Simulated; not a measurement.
**CO$_{2}$: field-gradient calculation (part 2 of 2)**

The same run, continued: CO$_{2}$ (R-3c, 24 atoms in the cell); DFT, r2SCAN, plane-wave PAW, default files, scalar-relativistic, no spin polarisation; cutoff 500 eV, 4×4×4 k-mesh, Fermi–Dirac smearing of 0.01 eV. The structure derives from a Materials Project entry. It belongs to a series of runs on one base structure; here: functional r2SCAN.

Geometry of the input (Å; fractional positions):
```
4.8917  2.8243  4.0518
-4.8917  2.8243  4.0518
0.0000  -5.6485  4.0518
C  0.0000  0.0000  0.0000
C  0.5000  0.5000  0.5000
C  0.4979  0.7500  0.0021
C  0.7500  0.0021  0.4979
C  0.0021  0.4979  0.7500
C  0.9979  0.5021  0.2500
C  0.5021  0.2500  0.9979
C  0.2500  0.9979  0.5021
O  0.9040  0.9040  0.9040
O  0.4040  0.4040  0.4040
O  0.0960  0.0960  0.0960
O  0.5960  0.5960  0.5960
O  0.5986  0.6603  0.1029
O  0.6603  0.1029  0.5986
O  0.1029  0.5986  0.6603
O  0.0986  0.6029  0.1603
O  0.6029  0.1603  0.0986
O  0.1603  0.0986  0.6029
O  0.4014  0.3397  0.8971
O  0.3397  0.8971  0.4014
O  0.8971  0.4014  0.3397
O  0.9014  0.3971  0.8397
O  0.3971  0.8397  0.9014
O  0.8397  0.9014  0.3971
```

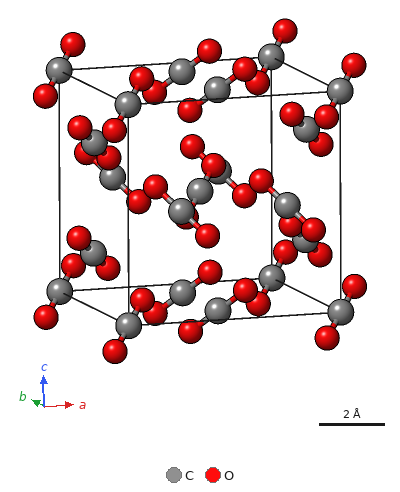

Fig. 1: The structure as given in the input (ball-and-stick view of the cell of the calculation, seen slightly off an axis).

**The program's output, continued**
```
--- PAW observables at the nuclei: V_zz in 10²¹ V/m², potentials from the cell's mean, atoms counted from 1 ---
  atom   1  C  V_zz =    -3.527990   η = 0.0000   by run symmetry: allowed
            electrostatic potential = -404.248813 V   contact ρ = 866.938616 e/Å³
  atom   2  C  V_zz =    -3.527990   η = 0.0000   by run symmetry: allowed
            electrostatic potential = -404.248813 V   contact ρ = 866.938616 e/Å³
  atom   3  C  V_zz =    -3.533737   η = 0.0003   by run symmetry: allowed
            electrostatic potential = -404.186212 V   contact ρ = 866.954461 e/Å³
  atom   4  C  V_zz =    -3.533737   η = 0.0003   by run symmetry: allowed
            electrostatic potential = -404.186212 V   contact ρ = 866.954461 e/Å³
  atom   5  C  V_zz =    -3.533737   η = 0.0003   by run symmetry: allowed
            electrostatic potential = -404.186212 V   contact ρ = 866.954461 e/Å³
  atom   6  C  V_zz =    -3.533737   η = 0.0003   by run symmetry: allowed
            electrostatic potential = -404.186212 V   contact ρ = 866.954461 e/Å³
  atom   7  C  V_zz =    -3.533737   η = 0.0003   by run symmetry: allowed
            electrostatic potential = -404.186212 V   contact ρ = 866.954461 e/Å³
  atom   8  C  V_zz =    -3.533737   η = 0.0003   by run symmetry: allowed
            electrostatic potential = -404.186212 V   contact ρ = 866.954461 e/Å³
  atom   9  O  V_zz =    +7.769739   η = 0.0000   by run symmetry: allowed   C_q = -4.8058 MHz
            electrostatic potential = -614.076860 V   contact ρ = 2154.460535 e/Å³
  atom  10  O  V_zz =    +7.769739   η = 0.0000   by run symmetry: allowed   C_q = -4.8058 MHz
            electrostatic potential = -614.076860 V   contact ρ = 2154.460535 e/Å³
  atom  11  O  V_zz =    +7.769739   η = 0.0000   by run symmetry: allowed   C_q = -4.8058 MHz
            electrostatic potential = -614.076860 V   contact ρ = 2154.460535 e/Å³
  atom  12  O  V_zz =    +7.769739   η = 0.0000   by run symmetry: allowed   C_q = -4.8058 MHz
            electrostatic potential = -614.076860 V   contact ρ = 2154.460535 e/Å³
  atom  13  O  V_zz =    +7.698220   η = 0.0234   by run symmetry: allowed   C_q = -4.7615 MHz
            electrostatic potential = -614.003200 V   contact ρ = 2154.521724 e/Å³
  atom  14  O  V_zz =    +7.698220   η = 0.0234   by run symmetry: allowed   C_q = -4.7615 MHz
            electrostatic potential = -614.003200 V   contact ρ = 2154.521724 e/Å³
  atom  15  O  V_zz =    +7.698220   η = 0.0234   by run symmetry: allowed   C_q = -4.7615 MHz
            electrostatic potential = -614.003200 V   contact ρ = 2154.521724 e/Å³
  atom  16  O  V_zz =    +7.698220   η = 0.0234   by run symmetry: allowed   C_q = -4.7615 MHz
            electrostatic potential = -614.003200 V   contact ρ = 2154.521724 e/Å³
  atom  17  O  V_zz =    +7.698220   η = 0.0234   by run symmetry: allowed   C_q = -4.7615 MHz
            electrostatic potential = -614.003200 V   contact ρ = 2154.521724 e/Å³
  atom  18  O  V_zz =    +7.698220   η = 0.0234   by run symmetry: allowed   C_q = -4.7615 MHz
            electrostatic potential = -614.003200 V   contact ρ = 2154.521724 e/Å³
  atom  19  O  V_zz =    +7.698220   η = 0.0234   by run symmetry: allowed   C_q = -4.7615 MHz
            electrostatic potential = -614.003200 V   contact ρ = 2154.521724 e/Å³
  atom  20  O  V_zz =    +7.698220   η = 0.0234   by run symmetry: allowed   C_q = -4.7615 MHz
            electrostatic potential = -614.003200 V   contact ρ = 2154.521724 e/Å³
  atom  21  O  V_zz =    +7.698220   η = 0.0234   by run symmetry: allowed   C_q = -4.7615 MHz
            electrostatic potential = -614.003200 V   contact ρ = 2154.521724 e/Å³
  atom  22  O  V_zz =    +7.698220   η = 0.0234   by run symmetry: allowed   C_q = -4.7615 MHz
            electrostatic potential = -614.003200 V   contact ρ = 2154.521724 e/Å³
  atom  23  O  V_zz =    +7.698220   η = 0.0234   by run symmetry: allowed   C_q = -4.7615 MHz
            electrostatic potential = -614.003200 V   contact ρ = 2154.521724 e/Å³
  atom  24  O  V_zz =    +7.698220   η = 0.0234   by run symmetry: allowed   C_q = -4.7615 MHz
            electrostatic potential = -614.003200 V   contact ρ = 2154.521724 e/Å³
--- Band table (eV; the first three rows and the last of 13) ---
  k-point 0: bands = ["-23.9089", "-23.7676", "-23.7676", "-23.6777", "-23.6777", "-23.6634", "-23.6506", "-23.6096", "-22.6870", "-22.6870", "-22.6742", "-22.6566", "-22.6547", "-22.6547", "-22.5924", "-22.5353", "-8.0621", "-7.9773", "-7.8961", "-7.8961", "-7.7385", "-7.7198", "-7.7198", "-7.6843", "-7.0175", "-7.0175", "-6.9680", "-6.9240", "-6.9240", "-6.6120", "-6.5077", "-6.5077", "-6.4649", "-6.4640", "-6.4640", "-6.3148", "-6.2480", "-6.0180", "-6.0180", "-5.9625", "-5.9512", "-5.9036", "-5.9036", "-5.7243", "-5.7243", "-5.5905", "-5.5905", "-5.5607", "-2.9473", "-2.9473", "-2.8456", "-2.7064", "-2.6383", "-2.6383", "-2.5736", "-2.5736", "-2.5500", "-2.5088", "-2.5088", "-2.3799", "-2.2575", "-2.2575", "-2.1655", "-2.1655", "5.2026", "6.0695", "6.0695", "6.1651", "6.4100", "6.4100", "6.4529", "6.8174", "6.8174", "6.8820", "6.8820", "7.1306", "7.3485", "7.3485", "7.3723", "7.3723", "7.6499", "8.1701", "8.1701", "8.4663", "9.2217", "9.2217", "9.4492", "10.1255"]
  k-point 1: bands = ["-23.8877", "-23.7835", "-23.7560", "-23.7019", "-23.6748", "-23.6609", "-23.6457", "-23.6179", "-22.6861", "-22.6847", "-22.6736", "-22.6583", "-22.6524", "-22.6481", "-22.5885", "-22.5454", "-8.0287", "-7.9547", "-7.9030", "-7.8884", "-7.7574", "-7.7444", "-7.7118", "-7.7039", "-7.0130", "-6.9842", "-6.9661", "-6.9250", "-6.8300", "-6.6370", "-6.6304", "-6.5454", "-6.4065", "-6.3181", "-6.3152", "-6.2966", "-6.2939", "-6.1153", "-6.0964", "-5.9692", "-5.9332", "-5.8865", "-5.8588", "-5.8231", "-5.7180", "-5.7133", "-5.6125", "-5.5871", "-2.9489", "-2.8875", "-2.8240", "-2.7427", "-2.7104", "-2.6538", "-2.5956", "-2.5547", "-2.5160", "-2.4372", "-2.4152", "-2.4080", "-2.3024", "-2.2625", "-2.1886", "-2.1450", "5.4782", "6.1056", "6.1570", "6.2719", "6.4178", "6.4455", "6.5433", "6.7458", "6.7604", "6.8948", "7.0365", "7.0702", "7.1894", "7.3025", "7.3447", "7.3999", "7.4526", "7.5919", "8.3807", "8.4680", "9.1590", "9.2836", "9.5790", "9.8265"]
  k-point 2: bands = ["-23.8347", "-23.8347", "-23.7298", "-23.7298", "-23.6675", "-23.6675", "-23.6346", "-23.6346", "-22.6842", "-22.6842", "-22.6669", "-22.6669", "-22.6456", "-22.6456", "-22.5696", "-22.5696", "-7.9541", "-7.9541", "-7.8924", "-7.8924", "-7.7921", "-7.7921", "-7.7093", "-7.7093", "-6.9691", "-6.9691", "-6.9571", "-6.9571", "-6.7124", "-6.7124", "-6.5489", "-6.5489", "-6.3176", "-6.3176", "-6.2954", "-6.2954", "-6.1809", "-6.1809", "-6.0959", "-6.0959", "-6.0021", "-6.0021", "-5.8520", "-5.8520", "-5.7254", "-5.7254", "-5.6218", "-5.6218", "-2.9199", "-2.9199", "-2.7680", "-2.7680", "-2.6719", "-2.6719", "-2.6078", "-2.6078", "-2.4652", "-2.4652", "-2.3760", "-2.3760", "-2.2571", "-2.2571", "-2.1976", "-2.1976", "6.1773", "6.1773", "6.2453", "6.2453", "6.4642", "6.4642", "6.6011", "6.6011", "6.7185", "6.7185", "6.8613", "6.8613", "7.2253", "7.2253", "7.2345", "7.2345", "7.4690", "7.4690", "8.6505", "8.6505", "9.1596", "9.1596", "9.4604", "9.4604"]
  k-point 12: bands = ["-23.7382", "-23.7382", "-23.7382", "-23.7382", "-23.7342", "-23.7342", "-23.6673", "-23.6673", "-22.6589", "-22.6589", "-22.6544", "-22.6544", "-22.6544", "-22.6544", "-22.5878", "-22.5878", "-7.8722", "-7.8722", "-7.8722", "-7.8722", "-7.7978", "-7.7978", "-7.7918", "-7.7918", "-6.7943", "-6.7943", "-6.7517", "-6.7517", "-6.7517", "-6.7517", "-6.6369", "-6.6369", "-6.1725", "-6.1725", "-6.1725", "-6.1725", "-6.1449", "-6.1449", "-6.1266", "-6.1266", "-6.1266", "-6.1266", "-5.9453", "-5.9453", "-5.9261", "-5.9261", "-5.9261", "-5.9261", "-2.7959", "-2.7959", "-2.7959", "-2.7959", "-2.6664", "-2.6664", "-2.6664", "-2.6664", "-2.4278", "-2.4278", "-2.3411", "-2.3411", "-2.2087", "-2.2087", "-2.2087", "-2.2087", "6.6902", "6.6902", "6.7406", "6.7406", "6.8171", "6.8171", "6.8171", "6.8171", "6.9272", "6.9272", "6.9272", "6.9272", "6.9783", "6.9783", "6.9783", "6.9783", "7.8670", "7.8670", "8.0134", "8.0134", "8.0134", "8.0134", "8.1446", "8.1446"]
--- Löwdin populations: 24 sites ---
  site symbol       q [e]
     0      C      3.1873
     1      C      3.1873
     2      C      3.1878
     3      C      3.1878
     4      C      3.1878
     5      C      3.1878
     6      C      3.1878
     7      C      3.1878
     8      O      6.2965
     9      O      6.2965
    10      O      6.2965
    11      O      6.2965
    12      O      6.2941
    13      O      6.2941
    14      O      6.2941
    15      O      6.2941
    16      O      6.2941
    17      O      6.2941
    18      O      6.2941
    19      O      6.2941
    20      O      6.2941
    21      O      6.2941
    22      O      6.2941
    23      O      6.2941
  spilling = 0.013938 (of n_electrons = 128.000000)
```

**File populations.tsv**
```
# site	symbol	l	j	q
# orbitals = lowdin
# n_electrons = 128.000000
# spilling = 0.013938
0	C	0_2S	-	0.753421
0	C	1_2P	-	2.433874
1	C	0_2S	-	0.753421
1	C	1_2P	-	2.433874
2	C	0_2S	-	0.753415
2	C	1_2P	-	2.434383
3	C	0_2S	-	0.753415
3	C	1_2P	-	2.434383
4	C	0_2S	-	0.753415
4	C	1_2P	-	2.434383
5	C	0_2S	-	0.753415
5	C	1_2P	-	2.434383
6	C	0_2S	-	0.753415
6	C	1_2P	-	2.434383
7	C	0_2S	-	0.753415
7	C	1_2P	-	2.434383
8	O	0_2S	-	1.649505
8	O	1_2P	-	4.646977
9	O	0_2S	-	1.649505
9	O	1_2P	-	4.646977
10	O	0_2S	-	1.649505
10	O	1_2P	-	4.646977
11	O	0_2S	-	1.649505
11	O	1_2P	-	4.646977
12	O	0_2S	-	1.650157
12	O	1_2P	-	4.643898
13	O	0_2S	-	1.650157
13	O	1_2P	-	4.643898
14	O	0_2S	-	1.650157
14	O	1_2P	-	4.643898
15	O	0_2S	-	1.650157
15	O	1_2P	-	4.643898
16	O	0_2S	-	1.650157
16	O	1_2P	-	4.643898
17	O	0_2S	-	1.650157
17	O	1_2P	-	4.643898
18	O	0_2S	-	1.650157
18	O	1_2P	-	4.643898
19	O	0_2S	-	1.650157
19	O	1_2P	-	4.643898
20	O	0_2S	-	1.650157
20	O	1_2P	-	4.643898
21	O	0_2S	-	1.650157
21	O	1_2P	-	4.643898
22	O	0_2S	-	1.650157
22	O	1_2P	-	4.643898
23	O	0_2S	-	1.650157
23	O	1_2P	-	4.643898
```

**Summary**

```tsv
quantity	value
outcome	converged
space group (tolerance 0.01 Å)	R-3c (167)
electrons treated	128
free energy	−11101.5414 eV
Fermi energy	1.574 eV
gap on the k-point mesh	7.27 eV
pressure	−1.71 GPa
field gradient V_zz (10²¹ V/m²)	C −3.53, C −3.53, C −3.53, C −3.53, C −3.53, C −3.53, C −3.53, C −3.53 (the first 8 of 24 sites)
largest force (length of the vector)	0.728 eV/Å
hardware	4 threads of Arm Neoverse V2, 24 GiB of memory available, shared host
wall time	19 s (CPU time 75 s)
peak memory	1.8 GiB
```
